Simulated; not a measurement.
The coordinates of a crystal:

```
C
1.0
     2.46658    0.00000    0.00000
    -1.23329    2.13612    0.00000
     0.00000    0.00000    8.76794
C
4
Direct
  0.00000 0.00000 0.75000
  0.00000 0.00000 0.25000
  0.33333 0.66667 0.75000
  0.66667 0.33333 0.25000
```

Interpret the file: composition, symmetry and coordination.

The element is carbon. It belongs to space group P6_3/mmc (No. 194) and has a primitive hexagonal lattice. The prototype is graphite type. The cell holds four atoms. Around each C lie three C in a trigonal planar arrangement at 1.42 Å. The contacts within bonding distance build C layers parallel to (001).

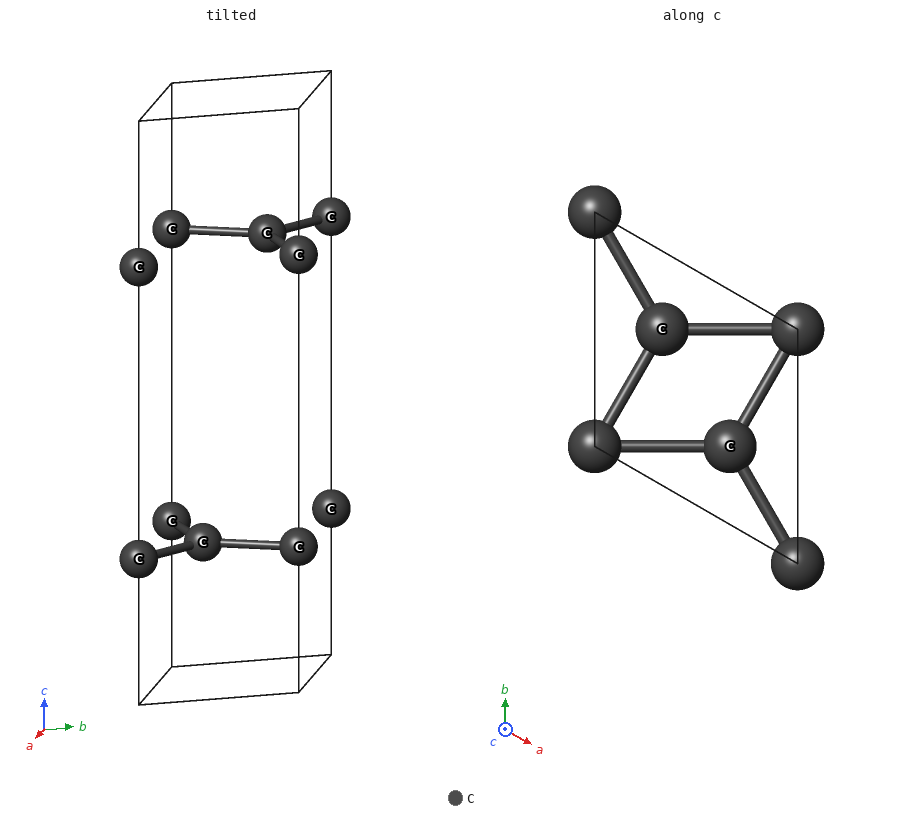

View slightly off an axis and along the c axis, drawn as a ball-and-stick model. The conventional unit cell is drawn as a box.

The cell started as a structure based on an entry of the Crystallography Open Database. It was relaxed at fixed volume with DFT PBE, scalar-relativistic, plane waves, PAW.

The PBE fixed-volume relaxation behind this (4 atoms in its input) took 33 s (wall time) on one thread of Arm Neoverse V1, with a peak memory of 0.36 GiB. The host was shared, and the program was a development build.
